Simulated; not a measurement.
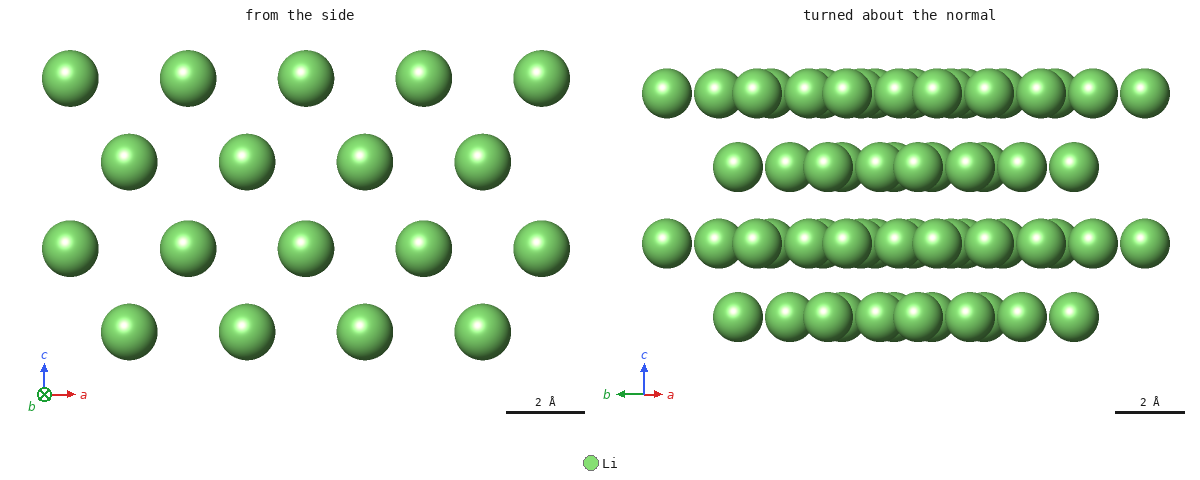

A spheres-only picture of a periodic slab, seen from the side and turned about the normal. The surface normal points up in side views; the vacuum is left out. 4×3 cells are drawn in the plane, with atoms at the edges repeated.

The cell holds 4 Li. The slab was cut from bulk Li (Fm-3m).

Q: What height do the atoms span?

A: About 7 Å from the lowest to the highest atom.

Q: How many atomic planes are there, and what do they hold from the top down?

A: Four planes: Li / Li / Li / Li.

Q: Which (hkl) is this?

A: (1 0 0).

All computed values are from DFT PBEsol, scalar-relativistic, plane waves, PAW. Settings: an energy cutoff of 420 eV, Brillouin-zone sampling on a 9×9×1 mesh, Gaussian smearing of 0.1 eV, no spin polarisation.

Q: How much energy takes an electron from the Fermi level to the vacuum on each side?

A: 3.10 eV on both faces.

It goes back to a structure based on an entry of the Crystallography Open Database, from which, or from its relaxed cell, a slab was cut. The atoms were relaxed in a fixed cell with the program, DFT PBEsol, scalar-relativistic, plane waves, PAW, but for two held in place.

A run of the PBEsol relaxation behind this (4 atoms in its input) took 8 s of wall time on one thread (processor not recorded). The program was a development build.
